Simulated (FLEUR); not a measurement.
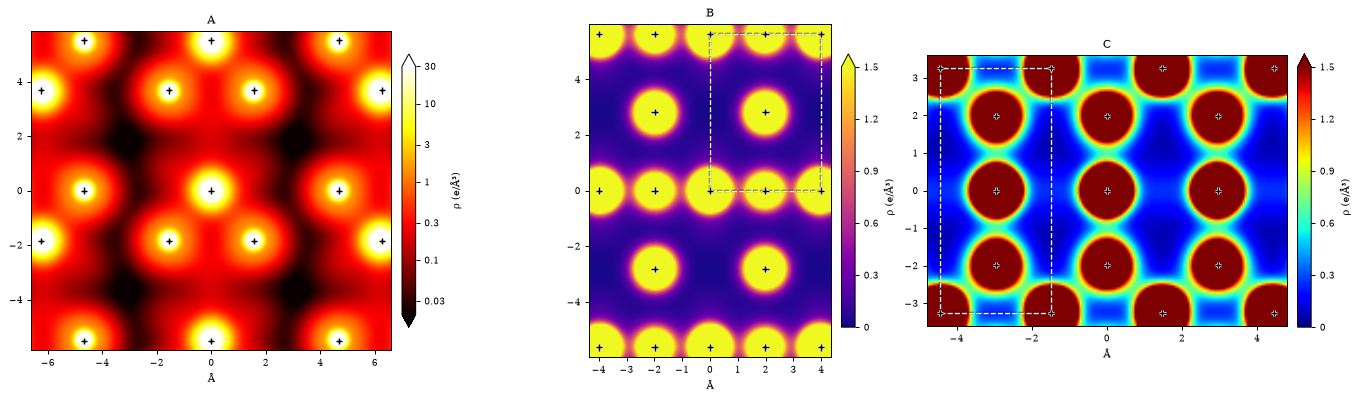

The total electron density of 3 systems, each on a plane through atoms (crosses mark nuclei in the plane).

The calculation used Kohn-Sham DFT of a periodic cell, PBEsol, all-electron (FLEUR MaX-R8.1 (later development tree)).

System 1: WS₂, the (110) plane of the conventional cell. Space group P6₃/mmc.

```
CELL_PARAMETERS angstrom
3.18000 0.00000 0.00000
-1.59000 2.75396 0.00000
0.00000 0.00000 12.50000
ATOMIC_POSITIONS crystal
W 0.66667 0.33333 0.75000
W 0.33333 0.66667 0.25000
S 0.66667 0.33333 0.37500
S 0.33333 0.66667 0.87500
S 0.66667 0.33333 0.12500
S 0.33333 0.66667 0.62500
```

System 2: KTaO₃, the (101̄) plane of the conventional cell. Space group Pm-3m.

```cif
data_structure
_symmetry_space_group_name_H-M 'P 1'
_symmetry_Int_Tables_number 1
_cell_length_a 3.9883
_cell_length_b 3.9883
_cell_length_c 3.9883
_cell_angle_alpha 90.000
_cell_angle_beta 90.000
_cell_angle_gamma 90.000
_cell_volume 63.44
loop_
_atom_site_label
_atom_site_type_symbol
_atom_site_fract_x
_atom_site_fract_y
_atom_site_fract_z
_atom_site_occupancy
Ta1 Ta 0.00000 0.00000 0.00000 1
K1 K 0.50000 0.50000 0.50000 1
O1 O 0.00000 0.00000 0.50000 1
O2 O 0.00000 0.50000 0.00000 1
O3 O 0.50000 0.00000 0.00000 1
```

System 3: TiO₂, the (110) plane of the conventional cell. Space group P4₂/mnm; a cell that goes back to a database of computed crystals (as listed there, or changed since), not necessarily the ambient phase.

Match each panel to its system.

Panel A is system 1, WS₂: the plane holds W and S. W–S (2.41 Å): ρ is about 0.63 e/Å³ halfway. Panel B is system 2, KTaO₃: the plane holds Ta, K and O. Ta–O (1.99 Å): the density is about 0.89 e/Å³ at the midpoint. Panel C is system 3, TiO₂: the plane holds Ti and O. Ti–O (1.95 Å): the density is about 0.72 e/Å³ at the midpoint.

Wall time of the runs: PBEsol single point (2 runs, 5 to 6 atoms), 2.2 to 2.3 min each; PBEsol band structure (6 atoms), 4.4 min. They ran on 4 MPI ranks of various AMD EPYC and Intel Xeon processors. Launch command of the longest: `inpgen -f crystal.txt -profile fastHighL; mpirun -n 4 fleur_MPI -pe_per_kpt 1; mpirun -n 4 fleur_MPI -pe_per_kpt 1 (bands)`. This isn't a like-for-like benchmark. The hosts were shared, so the times are rough.
